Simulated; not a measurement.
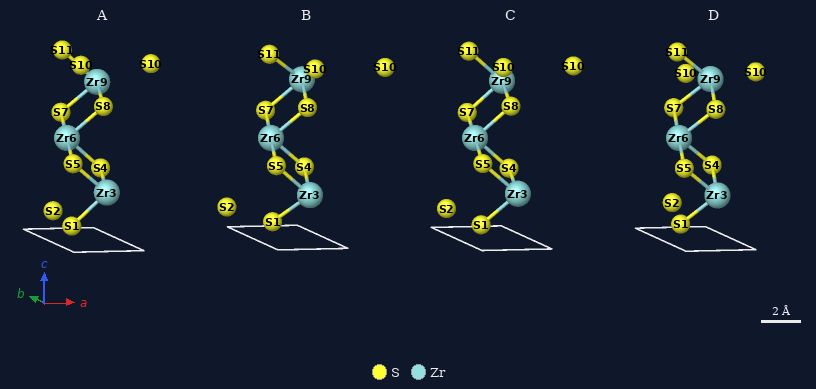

4 geometries from one relaxation of a slab of composition Zr₃S₈ (cut from the P-3m1 phase), in shuffled order. The picture is a ball-and-stick view of the cell of the calculation, outlined in the plane, without the vacuum, seen slightly off an axis.

Case: (1 0 1) slab, atoms relaxed. The slab is the (1 0 1) face of ZrS2.

All numbers below come from DFT PBEsol, scalar-relativistic, plane waves, PAW. Set-up: plane-wave cutoff 420 eV; k-point mesh 8 × 4 × 1; occupations gaussian; smearing width 0.05 eV; no spin polarisation; dipole correction; atoms relaxed in a fixed cell; force threshold 0.02 eV/Å; at most 60 steps.

Order the frames from highest to lowest energy.

D, A, C, B. They are steps 0, 5, 9, 16, at +5.095 eV per cell of the calculation, +2.967 eV per cell of the calculation, +0.828 eV per cell of the calculation relative to the last. The largest moves relative to the structure's centre, 2.11 Å, are those of S2 and S10. S10 goes at 80° to the normal (+c side). By element the largest moves are S 2.11 Å, Zr 0.23 Å. The cell doesn't change. Among the contacts that change: S2–Zr3 4.433 → 2.632 Å, S10–S11 3.582 → 2.077 Å, S2–Zr3 (another image) 2.549 → 2.632 Å, S1–Zr3 2.549 → 2.598 Å. New near contacts form: S10–S11 (3.58 → 2.08 Å), S1–S2 (3.58 → 2.08 Å), S2–Zr3 (4.43 → 2.63 Å), Zr9–S10 (4.43 → 2.63 Å). Bond angles that change, for instance: S2–Zr3–S4 180.0° → 127.5°, S2–Zr3–S5 90.7° → 142.6°, S1–Zr3–S2 89.3° → 106.1°. Over 15 accepted moves (16 points after the start) the energy falls by 5.095 eV per cell of the calculation. The largest force component goes from 1 to 0.0068 eV/Å. 1 step only repeated the SCF at the same geometry. Cost: 7.2 min on 1 thread of Intel(R) Xeon(R) Platinum 8559C (Emerald Rapids) (shared host), peak memory 0.89 GiB.
